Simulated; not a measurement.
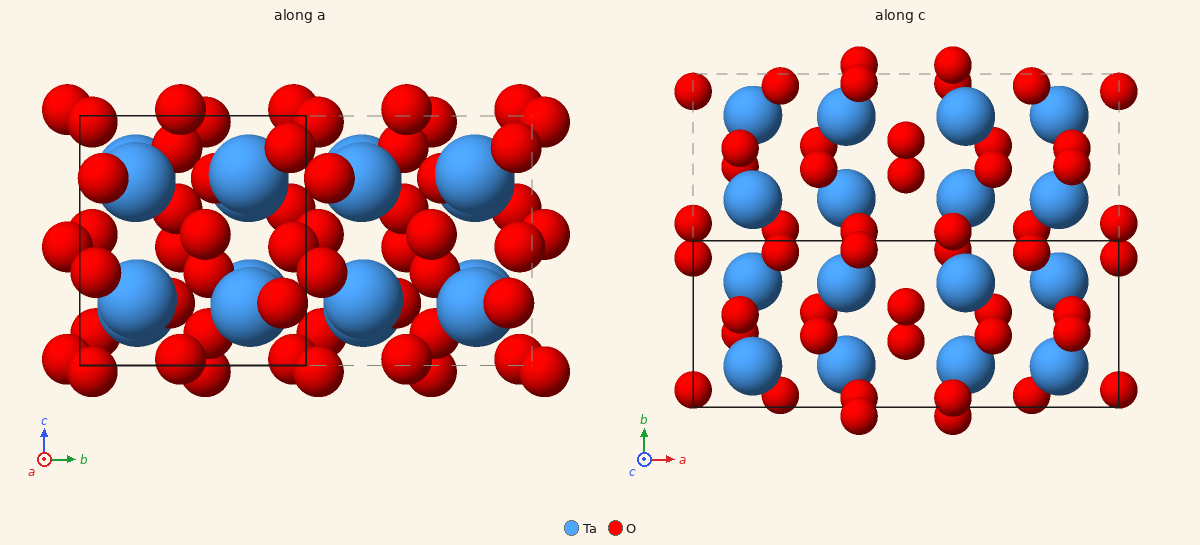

Drawn in the spheres-only manner and seen along the a axis and along the c axis. The conventional unit cell (solid box) is repeated to 1×2×1 cells.

Ta2O5, space group C2/c (No. 15), a = 12.82 Å, b = 4.87 Å, c = 5.53 Å, α = 90.00°, β = 103.83°, γ = 90.00°.

The numbers come from DFT r2SCAN, scalar-relativistic, plane waves, PAW, using plane-wave cutoff 500 eV, k-points about 0.29 Å⁻¹ apart, Gaussian smearing of 0.02 eV, no spin polarisation.

Is the electronic structure metallic or gapped?

An insulator at this level, with a gap of 3.69 eV on the k-mesh (the true edges may lie between mesh points, so the gap can be somewhat smaller).

The cell started as a measured structure from the Crystallography Open Database. Earlier steps of the study, as a rule a relaxation of our own, may have changed the cell and positions, so they can lie some per cent off the listed ones. The program was used for an electronic-structure calculation on it.

The run behind this (14 atoms in its input, 2 SCF iterations) took 34 s on 4 threads of Intel Xeon at 2.5 GHz (Skylake/Cascade Lake), with a peak memory of 1.4 GiB. The host was shared, so the time is rough. The program was a development build.
